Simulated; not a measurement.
# BaBiO3 (Pm-3m): reference runs

Reference runs on BaBiO3: the cell as given and a disturbed copy.

Everything below comes from runs of the program. Logs are shortened: lines on timing, memory, paths and dates and some standing lists are left out, and cuts for length are marked.

### Step 1. The structure

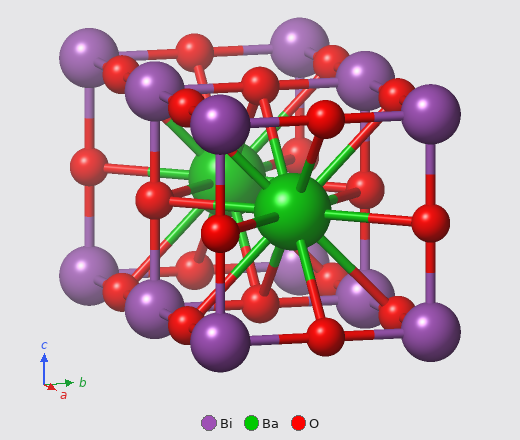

The structure, seen slightly off an axis (bismuth purple, barium green, oxygen red).

The cell comes from a database or a generator and needn't be the stable form of this composition.

### Step 2. Single point, PBE

input.yaml reads:

```yaml
crystal:
  lattice:
    - [4.428113, 0.0, 0.0]
    - [0.0, 4.428113, 0.0]
    - [0.0, 0.0, 4.428113]
  atoms:
    - { symbol: Bi, position: [0.0, 0.0, 0.0] }
    - { symbol: Ba, position: [0.5, 0.5, 0.5] }
    - { symbol: O, position: [0.0, 0.0, 0.5] }
    - { symbol: O, position: [0.5, 0.0, 0.0] }
    - { symbol: O, position: [0.0, 0.5, 0.0] }
hamiltonian:
  xc: pbe
  pseudopotentials: { kind: paw }
kpoints:
  mp_grid: { grid: [6, 6, 6] }
scf:
  occupations: { method: fermi_dirac, width: 0.05 }
output:
  forces: true
  stress: true
  eigenvalues: true
```

Potentials or basis: built-in PAW.

Run with:

```bash
> dft run input.yaml --threads 2 --pin off --max-ram 5120MiB --backend cpu --events-out ev --progress --plain --runs-dir out
```

The program printed:

```text
Warning: RAYON_NUM_THREADS=2 ignored (pool sized by the plan → 2); use --threads N
Engine: dft, aarch64-unknown-linux-gnu
Pseudopotentials: kind: paw
Pseudopotential: Bi, paw, valence charge 15, recommended cutoff 420 eV (normal), Bi.paw
Pseudopotential: Ba, paw, valence charge 10, recommended cutoff 420 eV (normal), Ba.paw
Pseudopotential: O, paw, valence charge 6, recommended cutoff 420 eV (normal), O.paw
Functional definition: PBE
  parameter kappa = 0.804
  parameter beta = 0.06672455060314922
  exchange = pbe_x(kappa = kappa, mu = beta*pi^2/3)
  correlation = pbe_c(beta = beta)
Crystal: 5 atoms, lattice volume = 86.827 Å³
Basis set: ecut = 420 eV, 1743 PW (Γ), exchange–correlation on 60×60×60 points (8 copies of the dense FFT grid, shifted against one another)
Bands: 27, of which v1, the nominal top of the filled ones, is band 22 counted from 1 (21 counted from 0)
Symmetry: 48 space group operations
Space group: Pm-3m (ITA 221), of the structure as read, at distance tolerance 4.4e-5 Å
k-points: 20 of 216
Non-local potential: Bi, projectors of the file, l = 0: 2, l = 1: 2, l = 2: 2, l = 3: 2
Non-local potential: Ba, projectors of the file, l = 0: 3, l = 1: 2, l = 2: 2, l = 3: 2
Non-local potential: O, projectors of the file, l = 0: 2, l = 1: 2, l = 2: 1
PAW form: soft (Blöchl's): semilocal exchange-correlation on the pseudo side does not see the compensation charge
PAW one-centre angular grid: Bi, 590 points (default); XC on 64 Gauss nodes
PAW one-centre angular grid: Ba, 194 points (default); XC on 64 Gauss nodes
PAW one-centre angular grid: O, 110 points (default); XC on 64 Gauss nodes
Initial density: superposition of atomic densities (neutral atoms: chi_scale 0, normalization atom), corrected by the library's trained network
Initial wavefunctions: pseudopotential atomic-orbital guess
Functional: x = pbe(κ = 0.804, μ = 0.2195149727645171), c = pbe(β = 0.06672455060314922)
SCF iter   1: F=—  HF=-20049.879341 eV  |F-HF|=—  |Δ(HF+E_count)|=         —  Δρ=1.48e-3  dr2=5.49e-4  ethr=1.77e-3  ⟨swp⟩=9.1  Hψ=3077  notcnv=0
preconditioner: auto → Kerker (q_TF=auto, 2.427 Å⁻¹)  [metal: Δε(μ)=0.138 eV  Ē_g=16.155 eV  σ=0.050 eV  W_gap=0.50  n_scr=18 (ndim 8)  ℏωp=25.5 eV  f_vac=0.005  D(μ)=1.68/eV (n_scr^D=6)]
SCF iter   2: F=—  HF=-20049.880135 eV  |F-HF|=—  |Δ(HF+E_count)|=   7.94e-4  Δρ=1.09e-3  dr2=1.10e-3  ethr=1.28e-6  ⟨swp⟩=2.4  Hψ=1155  notcnv=0  defer=2
SCF iter   3: F=—  HF=-20049.880111 eV  |F-HF|=—  |Δ(HF+E_count)|=   2.37e-5  Δρ=4.97e-4  dr2=2.59e-4  ethr=1.28e-6  ⟨swp⟩=2.0  Hψ=688  notcnv=0  defer=7
SCF iter   4: F=—  HF=-20049.880147 eV  |F-HF|=—  |Δ(HF+E_count)|=   3.60e-5  Δρ=1.55e-4  dr2=4.22e-5  ethr=6.02e-7  ⟨swp⟩=2.1  Hψ=628  notcnv=0  defer=7
SCF iter   5: F=—  HF=-20049.879898 eV  |F-HF|=—  |Δ(HF+E_count)|=   2.49e-4  Δρ=1.03e-4  dr2=1.50e-5  ethr=9.81e-8  ⟨swp⟩=2.3  Hψ=843  notcnv=0  defer=7
SCF iter   6: F=—  HF=-20049.879895 eV  |F-HF|=—  |Δ(HF+E_count)|=   2.90e-6  Δρ=6.44e-5  dr2=4.88e-6  ethr=3.50e-8  ⟨swp⟩=1.7  Hψ=643  notcnv=0  defer=7
SCF iter   7: F=—  HF=-20049.879894 eV  |F-HF|=—  |Δ(HF+E_count)|=   1.39e-6  Δρ=2.08e-5  dr2=4.65e-7  ethr=1.14e-8  ⟨swp⟩=2.0  Hψ=651  notcnv=0  defer=7
SCF iter   8: F=-20049.879894 eV  HF=-20049.879894 eV  |F-HF|=2.60e-8  |Δ(HF+E_count)|=   1.35e-7  Δρ=5.32e-6  dr2=3.07e-8  ethr=2.33e-10  ⟨swp⟩=8.9  Hψ=2990  notcnv=0
SCF 1 converged in 8 iterations: F = -20049.879894 eV  dr2 = 3.07e-8
SCF converged after 8 iterations
Free energy (F): -20049.879894 eV
Harris-Foulkes:  -20049.879894 eV  (|F-HF|=2.60e-8)
Internal energy: -20049.867205 eV  (E = F + TS)
E sigma→0 (E₀):  -20049.873549 eV
Entropy (-TS):   -0.012689 eV (-2.538 meV/atom)
Fermi energy:    9.804127 eV
--- Per-component energies (eV) ---
  E_band       = -105.993954
  E_kinetic    = 992.098991
  E_local      = -2899.506011  (includes V_loc(G=0)·N_el)
  E_nonlocal   = 767.931886
  E_hartree    = 1014.229249
  E_xc         = -540.845438
  E_vxc        = -562.555421  (∫ρ·V_xc dr)
  E_paw        = -16365.289214  (= ΣΔE_a)
  E_vpaw       = -432.435581  (= ΣTr[D̂ρ^β])
  E_aug_tail   = 0.006613  (compensation charges beyond the density's cutoff)
  E_ewald      = -3018.493281
  E_smearing   = -0.012689  (= −TS)
  E_closure    = 0.000000  (closes the sum)
  Σ components = -20049.879894   (vs F -20049.879894, Δ=0.00e0)
--- Forces (eV/Å), atoms counted from 1 ---
  atom   1  Bi    -0.00000000    -0.00000000    -0.00000000
  atom   2  Ba     0.00000000     0.00000000     0.00000000
  atom   3  O      0.00000000    -0.00000000     0.00000000
  atom   4  O     -0.00000000    -0.00000000     0.00000000
  atom   5  O      0.00000000     0.00000000    -0.00000000
  max |Σ_I F_I| component: 3.36e-29 eV/Å
--- Stress (GPa, compression-positive) ---
       -0.985721       0.000000       0.000000
        0.000000      -0.985721      -0.000000
        0.000000       0.000000      -0.985721
  P = ⅓ Tr σ = -0.9857 GPa (-9.857 kbar)
--- Band table (eV; the first three rows and the last of 20) ---
  k-point 0: bands = ["-17.2993", "-13.1643", "-13.1643", "-12.7744", "-12.7744", "-12.7744", "-8.9071", "-6.5852", "-6.5852", "-2.4220", "-2.4220", "-2.4220", "3.2466", "4.0089", "4.0089", "4.0089", "7.5723", "7.5723", "7.5723", "7.8022", "7.8022", "7.8022", "12.9780", "12.9780", "14.0245", "14.9113", "14.9113"]
  k-point 1: bands = ["-17.2933", "-13.1641", "-13.1246", "-12.7766", "-12.7766", "-12.7744", "-8.8404", "-6.8085", "-6.5824", "-2.4029", "-2.4029", "-2.3905", "2.1631", "4.0145", "4.0145", "5.3841", "7.4417", "7.5146", "7.5146", "7.7483", "7.7483", "7.8701", "13.3000", "13.3110", "14.4914", "14.9741", "15.1343"]
  k-point 2: bands = ["-17.2812", "-13.1636", "-13.0432", "-12.7809", "-12.7809", "-12.7742", "-8.6332", "-7.3225", "-6.5767", "-2.3640", "-2.3640", "-2.3408", "1.3441", "4.0201", "4.0201", "6.2828", "7.2059", "7.4345", "7.4345", "7.6241", "7.6241", "8.7973", "13.9574", "13.9727", "15.1143", "15.5403", "15.5403"]
  k-point 19: bands = ["-17.2394", "-12.8983", "-12.8983", "-12.7919", "-12.7919", "-12.7919", "-7.6799", "-7.6799", "-7.6799", "-2.6279", "-2.6279", "-2.6279", "-2.2513", "6.8784", "6.8784", "6.8784", "7.6023", "7.6023", "8.3680", "8.3680", "8.3680", "12.1645", "12.1645", "12.1645", "12.6917", "16.6495", "16.6495"]
```

It took 2 s on 2 threads of Arm Neoverse V1, shared host; peak memory 0.37 GiB.

What came out:

```yaml
Free_energy: -20049.8799 eV
Pressure: -1.0 GPa
Band_gap_on_the_k_mesh: none (metal or under the smearing width)
```

Caveat: the pressure holds a Pulay correction of +0.5 GPa for the finite cutoff; spin-orbit coupling is left out, which moves the levels of the heavy elements; an odd number of electrons without spin polarisation forces a metal; a magnetic or distorted state may lie lower.

### Step 3. Single point, PBE (atoms moved at random, drawn with an rms of 0.05 Å)

input.yaml reads:

```yaml
crystal:
  lattice:
    - [4.428113, 0.0, 0.0]
    - [0.0, 4.428113, 0.0]
    - [0.0, 0.0, 4.428113]
  atoms:
    - { symbol: Bi, position: [0.002028, -0.002754, 0.005971] }
    - { symbol: Ba, position: [0.496938, 0.50638, 0.503029] }
    - { symbol: O, position: [0.001276, -0.00761, 0.495564] }
    - { symbol: O, position: [0.495224, 0.005286, 0.005156] }
    - { symbol: O, position: [0.007065, 0.487863, -0.007906] }
hamiltonian:
  xc: pbe
  pseudopotentials: { kind: paw }
kpoints:
  mp_grid: { grid: [6, 6, 6] }
scf:
  occupations: { method: fermi_dirac, width: 0.05 }
output:
  forces: true
  stress: true
  eigenvalues: true
```

Potentials or basis: built-in PAW.

Run with:

```bash
> dft run input.yaml --threads 2 --pin off --max-ram 5120MiB --backend cpu --events-out ev --progress --plain --runs-dir out
```

The program printed:

```text
Warning: RAYON_NUM_THREADS=2 ignored (pool sized by the plan → 2); use --threads N
[... 10 set-up lines as earlier in the session ...]
Crystal: 5 atoms, lattice volume = 86.827 Å³
Basis set: ecut = 420 eV, 1743 PW (Γ), exchange–correlation on 60×60×60 points (8 copies of the dense FFT grid, shifted against one another)
Bands: 27, of which v1, the nominal top of the filled ones, is band 22 counted from 1 (21 counted from 0)
Symmetry: 1 space group operations
Space group: P1 (ITA 1), of the structure as read, at distance tolerance 4.4e-5 Å
k-points: 112 of 216 (time reversal used)
[... 3 set-up lines as earlier in the session ...]
[... 22 lines left out ...]
E sigma→0 (E₀):  -20049.849152 eV
Entropy (-TS):   -0.012820 eV (-2.564 meV/atom)
Fermi energy:    9.804920 eV
--- Per-component energies (eV) ---
  E_band       = -106.001469
  E_kinetic    = 992.266687
  E_local      = -2902.090838  (includes V_loc(G=0)·N_el)
  E_nonlocal   = 767.966373
  E_hartree    = 1015.451771
  E_xc         = -540.867067
  E_vxc        = -562.587663  (∫ρ·V_xc dr)
  E_paw        = -16365.328648  (= ΣΔE_a)
  E_vpaw       = -432.475484  (= ΣTr[D̂ρ^β])
  E_aug_tail   = 0.006628  (compensation charges beyond the density's cutoff)
  E_ewald      = -3017.247647
  E_smearing   = -0.012820  (= −TS)
  E_closure    = -0.000000  (closes the sum)
  Σ components = -20049.855562   (vs F -20049.855562, Δ=0.00e0)
--- Forces (eV/Å), atoms counted from 1 ---
  atom   1  Bi    -0.19945338    -0.11811270    -0.34060559
  atom   2  Ba    -0.00236142    -0.07947912     0.04613157
  atom   3  O     -0.03060905    -0.08034524     0.31026575
  atom   4  O      0.28699711    -0.13310631    -0.03420063
  atom   5  O     -0.05456821     0.41103133     0.01838774
  max |Σ_I F_I| component: 2.12e-5 eV/Å
--- Stress (GPa, compression-positive) ---
       -0.788243      -0.062396      -0.015916
       -0.062396      -0.786103      -0.019735
       -0.015916      -0.019735      -0.664439
  P = ⅓ Tr σ = -0.7463 GPa (-7.463 kbar)
--- Band table (eV; the first three rows and the last of 112) ---
  k-point 0: bands = ["-17.2984", "-13.1680", "-13.1636", "-12.7708", "-12.7697", "-12.7690", "-8.9192", "-6.5916", "-6.5822", "-2.4223", "-2.4216", "-2.4186", "3.2183", "4.0121", "4.0176", "4.0397", "7.5626", "7.5679", "7.5761", "7.7977", "7.8007", "7.8054", "12.9797", "12.9858", "14.0233", "14.9114", "14.9182"]
  k-point 1: bands = ["-17.2924", "-13.1634", "-13.1282", "-12.7728", "-12.7714", "-12.7696", "-8.8532", "-6.8140", "-6.5792", "-2.4049", "-2.4025", "-2.3862", "2.1593", "4.0178", "4.0251", "5.3873", "7.4409", "7.5082", "7.5128", "7.7367", "7.7506", "7.8791", "13.3002", "13.3157", "14.4883", "14.9643", "15.1370"]
  k-point 2: bands = ["-17.2803", "-13.1629", "-13.0469", "-12.7770", "-12.7756", "-12.7695", "-8.6487", "-7.3247", "-6.5733", "-2.3649", "-2.3635", "-2.3393", "1.3443", "4.0238", "4.0323", "6.2821", "7.2038", "7.4289", "7.4363", "7.6199", "7.6233", "8.7987", "13.9555", "13.9738", "15.1123", "15.5093", "15.5470"]
  k-point 111: bands = ["-17.2383", "-12.9031", "-12.8988", "-12.7884", "-12.7872", "-12.7865", "-7.7038", "-7.6806", "-7.6719", "-2.6279", "-2.6270", "-2.6252", "-2.2304", "6.8672", "6.8752", "6.8777", "7.5861", "7.6031", "8.3538", "8.3576", "8.3674", "12.0941", "12.1731", "12.1923", "12.7616", "16.6484", "16.6504"]
```

It took 15 s on 2 threads of Arm Neoverse V1, shared host; peak memory 0.47 GiB.

Results:

- Free energy: -20049.8556 eV
- Pressure: -0.7 GPa
- Largest force: 0.415 eV/Å
- Band gap on the k mesh: none (metal or under the smearing width)

Forces on the atoms (eV/Å):
```
Bi  -0.199 -0.118 -0.341
Ba  -0.002 -0.079  0.046
O   -0.031 -0.080  0.310
O    0.287 -0.133 -0.034
O   -0.055  0.411  0.018
```

Caveat: the pressure holds a Pulay correction of +0.5 GPa for the finite cutoff; spin-orbit coupling is left out, which moves the levels of the heavy elements; an odd number of electrons without spin polarisation forces a metal; a magnetic or distorted state may lie lower.
